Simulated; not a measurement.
**Mo: 7 runs along one coordinate**

System: Mo (Cmcm, 2 atoms in the cell).
Method: DFT PBE, scalar-relativistic, plane waves, PAW, no spin polarisation.

The 7 runs differ only in the geometry, by a shift of atoms along one path in a fixed cell. The shift s is measured from run 4: Mo1 moves along the Cartesian direction (0.00, 0.00, 1.00), and Mo2 with it in fixed proportion. The structure derives from an entry of the Crystallography Open Database.

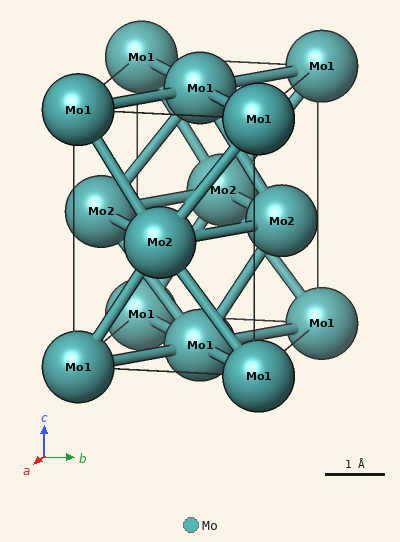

Figure 1. The structure of run 4 (ball-and-stick view of the cell 2 times as large as that of the calculation, set on its symmetry axes, seen slightly off an axis; atoms are numbered from 1 in the order of the input). An atom can appear more than once, as a periodic image.

### Input of run 4
```yaml
crystal:
  lattice:
    - [-1.5802194352, 1.5802194352, 1.5802194352]
    - [1.5802194352, -1.5802194352, 1.5802194352]
    - [3.1604388703, 3.1604388703, 0.0]
  atoms:
    - { symbol: Mo, position: [0.0237308814, 0.0237308814, 0.0] }
    - { symbol: Mo, position: [0.4762691186, 0.4762691186, 0.5] }
basis:
  ecutwfc: 420
kpoints:
  mp_grid: { grid: [24, 24, 14] }
hamiltonian:
  xc: pbe
scf:
  occupations: { method: gaussian, width: 0.15 }
output:
  forces: true
  stress: true
  eigenvalues: true
```

Command:
```bash
dft run input.yaml --threads 2 --pin off --max-ram 5120MiB --backend cpu --events-out ev --progress --plain --runs-dir out
```

Run 3 differs from it as follows:
```diff
-    - { symbol: Mo, position: [0.0237308814, 0.0237308814, 0.0] }
-    - { symbol: Mo, position: [0.4762691186, 0.4762691186, 0.5] }
+    - { symbol: Mo, position: [0.0118654407, 0.0118654407, 0.0] }
+    - { symbol: Mo, position: [0.4881345593, 0.4881345593, 0.5] }
```

### Results, with one run withheld

| run | shift s of Mo1 (Å) | free energy per atom, from the lowest run given (meV) | pressure (GPa) | force along the path (eV/Å) |
| --- | --- | --- | --- | --- |
| 1 | −0.3750 | 377.90 | 10.64 | 4.610 |
| 2 | −0.2250 | 73.26 | 3.49 | 2.759 |
| 3 | −0.0375 | ? | ? | ? |
| 4 | 0.0000 | 0.00 | 0.95 | −1.177 |
| 5 | 0.1125 | 133.23 | 5.22 | −3.625 |
| 6 | 0.1500 | 207.95 | 7.11 | −4.333 |
| 7 | 0.1875 | 292.37 | 8.94 | −4.559 |

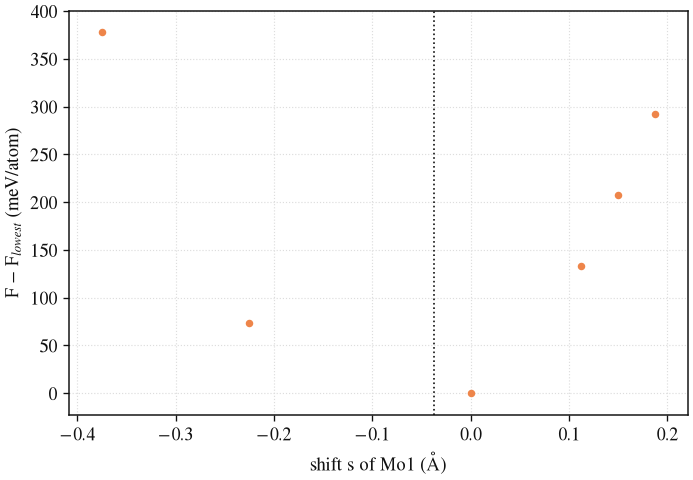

Figure 2. Free energy per atom of the runs given; the dotted line marks run 3.

What should run 3 give?

A cubic polynomial in the coordinate, fitted to the 6 runs given, misses them by at most 2.18 meV per atom. With x = s + 0.0250, it reads F = −15.826 + 465.19 x + 4595.3 x² + 152.28 x³ (meV per atom). At run 3 it gives −20.92 meV per atom, and the run itself gives −15.72. The slope of the fit gives a force −dF/ds of −0.701 eV/Å along the path (summed over the atoms that move), and the printed forces give −0.526 eV/Å. The fit has its minimum at s = −0.0757 Å. The fit misses that run by 5.20 meV per atom.

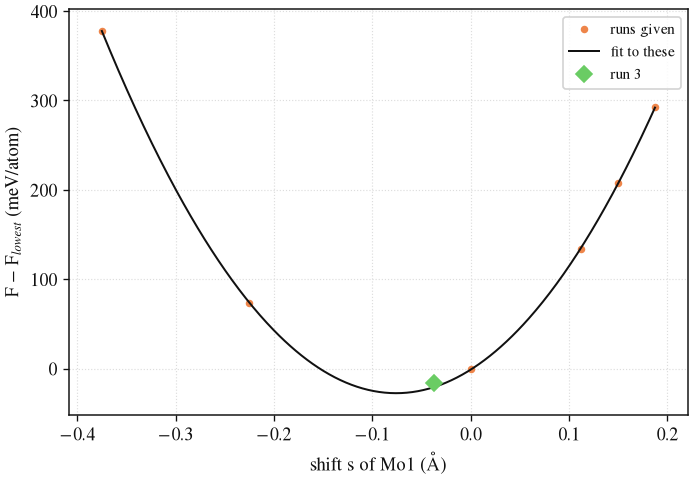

Figure 3. The fit and the withheld run.

### Output, shortened to warnings, some set-up lines, iterations and results (run 3)
```
Basis set: ecut = 420 eV, 633 PW (Γ), exchange–correlation on 40×40×60 points (8 copies of the dense FFT grid, shifted against one another)
Symmetry: 8 space group operations
k-points: 1256 of 8064
Initial density: superposition of atomic densities (neutral atoms: chi_scale 0, normalization atom), corrected by the library's trained network
[...]
SCF iter   1: F=—  HF=-9912.040856 eV  |F-HF|=—  |Δ(HF+E_count)|=         —  Δρ=2.90e-3  dr2=1.40e-3  ethr=1.77e-3  ⟨swp⟩=5.1  Hψ=99689  notcnv=0
SCF iter   2: F=—  HF=-9912.040782 eV  |F-HF|=—  |Δ(HF+E_count)|=   7.37e-5  Δρ=1.75e-3  dr2=5.07e-4  ethr=5.00e-6  ⟨swp⟩=2.2  Hψ=43166  notcnv=0
SCF iter   3: F=—  HF=-9912.040758 eV  |F-HF|=—  |Δ(HF+E_count)|=   2.40e-5  Δρ=3.90e-4  dr2=3.81e-5  ethr=1.81e-6  ⟨swp⟩=1.1  Hψ=24517  notcnv=0
SCF iter   4: F=—  HF=-9912.040775 eV  |F-HF|=—  |Δ(HF+E_count)|=   1.70e-5  Δρ=1.37e-4  dr2=1.97e-6  ethr=1.36e-7  ⟨swp⟩=2.4  Hψ=38615  notcnv=0
SCF iter   5: F=—  HF=-9912.040776 eV  |F-HF|=—  |Δ(HF+E_count)|=   1.36e-6  Δρ=4.24e-5  dr2=4.06e-7  ethr=7.04e-9  ⟨swp⟩=2.0  Hψ=40221  notcnv=0
SCF iter   6: F=-9912.040776 eV  HF=-9912.040776 eV  |F-HF|=4.77e-8  |Δ(HF+E_count)|=   1.52e-7  Δρ=1.72e-5  dr2=5.59e-8  ethr=3.57e-10  ⟨swp⟩=4.2  Hψ=79419  notcnv=0
SCF 1 converged in 6 iterations: F = -9912.040776 eV  dr2 = 5.59e-8
SCF converged after 6 iterations
Free energy (F): -9912.040776 eV
Harris-Foulkes:  -9912.040776 eV  (|F-HF|=4.77e-8)
Internal energy: -9912.026159 eV  (E = F + TS)
E sigma→0 (E₀):  -9912.033467 eV
Entropy (-TS):   -0.014617 eV (-7.309 meV/atom)
Fermi energy:    20.886512 eV
--- Per-component energies (eV) ---
  E_band       = -116.038847
  E_kinetic    = 881.342614
  E_local      = -1582.433823  (includes V_loc(G=0)·N_el)
  E_nonlocal   = 285.133189
  E_hartree    = 522.831872
  E_xc         = -367.002582
  E_vxc        = -458.051114  (∫ρ·V_xc dr)
  E_paw        = -6402.374156  (= ΣΔE_a)
  E_vpaw       = -287.684292  (= ΣTr[D̂ρ^β])
  E_aug_tail   = 0.000084  (compensation charges beyond the density's cutoff)
  E_ewald      = -3249.523357
  E_smearing   = -0.014617  (= −TS)
  E_closure    = 0.000000  (closes the sum)
  Σ components = -9912.040776   (vs F -9912.040776, Δ=0.00e0)
--- Forces (eV/Å), atoms counted from 1 ---
  atom   1  Mo    -0.00000000     0.00000000    -0.26313381
  atom   2  Mo     0.00000000     0.00000000     0.26313381
  max |Σ_I F_I| component: 5.55e-17 eV/Å
--- Stress (GPa, compression-positive) ---
        0.305897       0.225575       0.000000
        0.225575       0.305897      -0.000000
        0.000000      -0.000000       0.336383
  P = ⅓ Tr σ = 0.3161 GPa (3.161 kbar)
```

Cost: 7 timed runs behind this (PBE single point; inputs of 2 atoms) took 16 to 21 s of wall time each (median 17 s), on 2 threads of Arm Neoverse V1. The hosts were shared with other jobs. The program was a development build.
